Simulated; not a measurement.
## Electronic structure of Si8O (slab) in real space

```cif
data_structure
_symmetry_space_group_name_H-M 'P 1'
_symmetry_Int_Tables_number 1
_cell_length_a 3.8155
_cell_length_b 6.3129
_cell_length_c 21.2319
_cell_angle_alpha 90.000
_cell_angle_beta 90.000
_cell_angle_gamma 90.000
_cell_volume 511.41
loop_
_atom_site_label
_atom_site_type_symbol
_atom_site_fract_x
_atom_site_fract_y
_atom_site_fract_z
_atom_site_occupancy
Si1 Si 0.00000 0.93690 0.18840 1
Si2 Si 0.00000 0.56310 0.18840 1
Si3 Si 0.50000 0.43690 0.24027 1
Si4 Si 0.50000 0.06310 0.24027 1
Si5 Si 0.50000 0.93327 0.34466 1
Si6 Si 0.50000 0.56673 0.34466 1
Si7 Si 0.00000 0.42663 0.38771 1
Si8 Si 0.00000 0.07337 0.38771 1
O1 O 0.50000 0.25996 0.49133 1
```

A point of a scan over the structure, not its minimum; not relaxed (largest force 1.0 eV/Å); PAW files of the earlier set (soft_1); spin-polarised.

Computed with DFT PBE+D3(BJ), scalar-relativistic, plane waves, PAW.

Core electrons are frozen (PAW), and the valence fields are smoothed inside the atomic spheres.

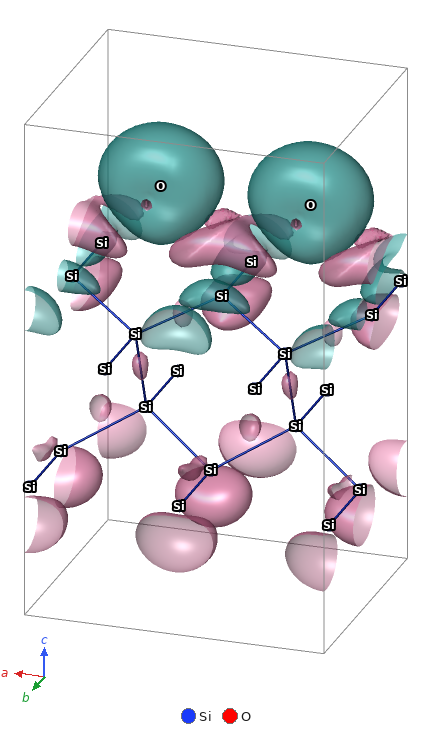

Figure 1. Isosurfaces of the magnetisation density (up minus down) at +0.005 (teal) and −0.005 e/Å³ (pink), seen at an oblique angle. Sticks mark near contacts.

Where is the spin, and how is it ordered?

The largest spin moments sit on O: +1.5 μB in one cell of 9 atoms: a single local moment. The cell of the calculation (9 atoms) carries 1.4 μB of net spin moment.

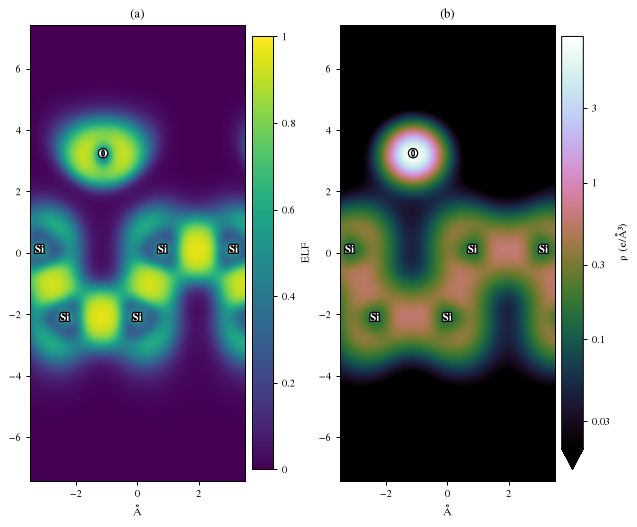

Figure 2. (a) electron localisation function; (b) valence charge density (pseudo) on the (100) plane of the calculation cell, a cut from vacuum to vacuum.

Interpret the plot.

Atoms in the plane: Si and O. Si–Si (2.31 Å): the density is about 0.6 e/Å³ at the midpoint; the ELF peaks at about 0.95 between the atoms. Si–Si (2.36 Å): ρ at the midpoint is about 0.57 e/Å³; the ELF peaks at about 0.95 between the atoms. The density dies away to nearly zero in the vacuum.

Does the calculation make it a metal, or give it a gap?

It is gapless in this calculation (a metal or semimetal).

Run time: the PBE+D3(BJ) single point behind this (9 atoms in its input) needed 63 s of wall time on one thread of Intel Xeon 6975P-C (Granite Rapids), with a peak memory of 0.75 GiB. The command was `dft run input.yaml --threads 1 --pin off --max-ram 3072MiB --backend cpu --events-out ev --progress --plain --runs-dir out`. The host was shared, so the time is rough. The program was a development build.
